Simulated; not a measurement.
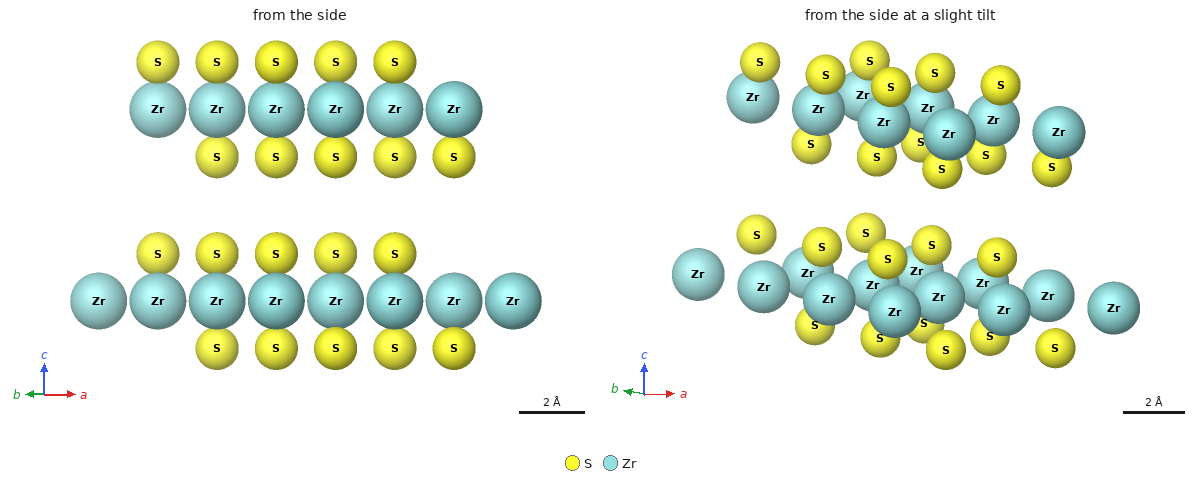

A spheres-only picture of a periodic slab, seen from the side and from the side at a slight tilt. The surface normal points up in side views; the vacuum is left out. 2×3 cells are drawn in the plane, with atoms at the edges repeated.

The cell holds 2 Zr, 4 S.

Q: Which atoms form the outer planes?

A: The top face ends in S, the bottom face in S. The two faces are alike.

Q: What is the slab's thickness, atom centre to atom centre?

A: About 9 Å from the lowest to the highest atom.

Q: Write the layer sequence, upper face first.

A: Six planes: S / Zr / S / S / Zr / S.

Starting structure: a structure based on an entry of the Crystallography Open Database, from which a slab or single sheet was cut. The atoms were relaxed in a fixed cell with DFT PBE+D3(BJ), scalar-relativistic, plane waves, PAW.

Cost: the PBE+D3(BJ) relaxation behind this (6 atoms in its input) took 2.9 min (wall time) on 2 threads of Intel Xeon Platinum 8259CL (Skylake/Cascade Lake), with a peak memory of 1 GiB. The host was shared, so the time is rough. The program was a development build.
